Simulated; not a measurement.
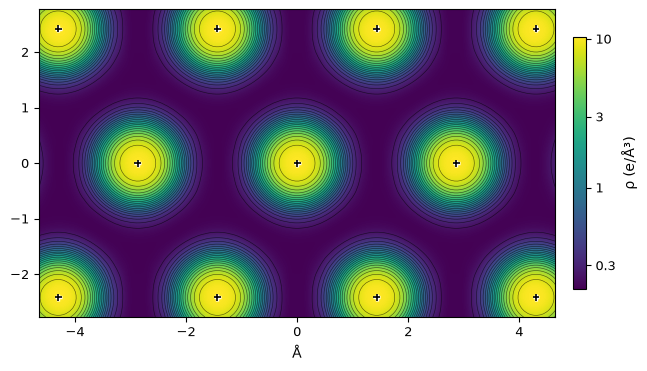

The valence electron density on a plane through atoms (crosses mark nuclei in the plane).

Theory: DFT PBEsol, scalar-relativistic, plane waves, PAW.

Candidates:
A. Ti, a = 2.87 Å, b = 2.87 Å, c = 3.89 Å, α = 90.00°, β = 90.00°, γ = 90.00°. Space group I4/mmm; changed on purpose from its base cell (strain along c alone, the other axes held, atoms relaxed: -4.0 %); computed pressure about 5 GPa in this cell; computed without spin polarisation.
B. ScAl3, a = 4.07 Å, b = 4.07 Å, c = 12.21 Å, α = 90.00°, β = 90.00°, γ = 90.00°. Space group Pm-3m; a cell that goes back to a database of computed crystals (as listed there, or changed since), not necessarily the ambient phase.

### Which system is this?

Candidate A: Ti on the (101̄) plane of the conventional cell, which holds Ti. Ti–Ti (2.81 Å): ρ at the midpoint is about 0.21 e/Å³. Ti–Ti (2.87 Å): ρ is about 0.21 e/Å³ halfway.

Run times: of two timed runs behind this (PBEsol single point; inputs of 2 to 12 atoms), the shorter took 12 s of wall time and the longer 34 s, on 1 to 2 threads of Arm Neoverse V1 or Arm Neoverse V2. The hosts were shared, so the times are rough. The program was a development build.
